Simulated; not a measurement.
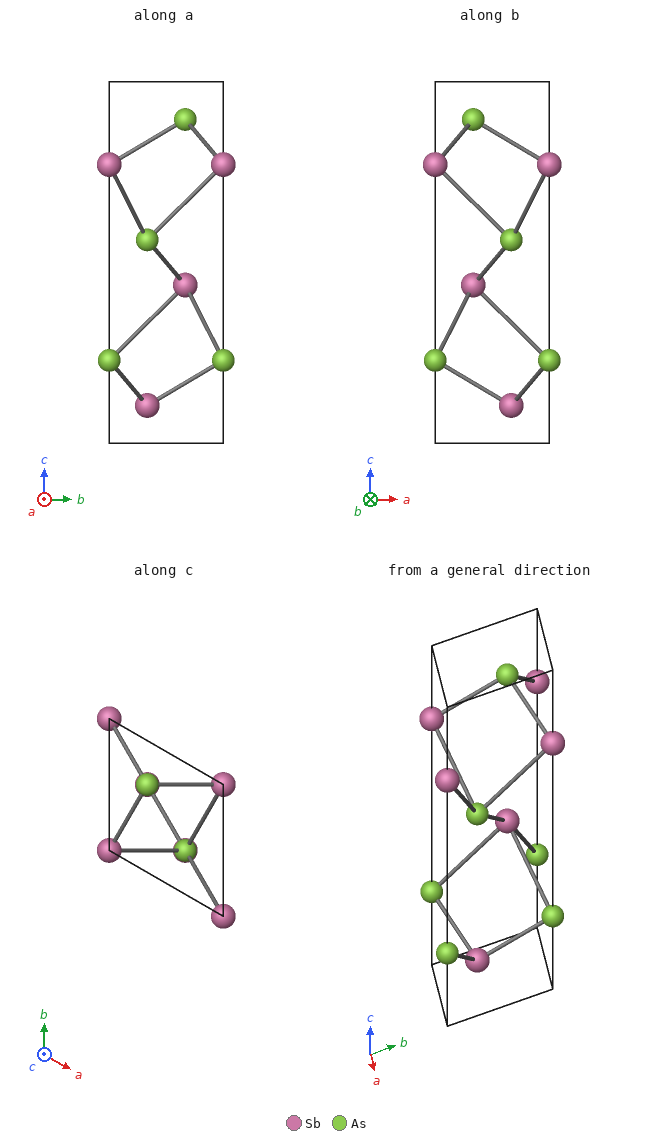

Figure: ball-and-stick view along the a axis, along the b axis, along the c axis and from a general direction. The frame is the conventional unit cell; atoms at its boundary are shown with their periodic copies.

Cell parameters: a = 4.07 Å, b = 4.07 Å, c = 11.15 Å, α = 90.00°, β = 90.00°, γ = 120.00°.

> What is the formula unit?

SbAs. The cell holds 3 Sb, 3 As, counting shared atoms by their share.

> Which Bravais lattice does it have?

Rhombohedral (trigonal R) lattice; the crystal system is trigonal.

> Space group?

R3m (No. 160), with Sb on 3a and As on 3a.

It goes back to a structure listed in the Materials Project. Earlier steps of the study may have refined or changed the cell and positions. An electronic-structure calculation with the program was run on it.

The PBE single point behind this (2 atoms in its input) needed 10 s (wall time) on 2 threads (processor not recorded). The program was a development build.
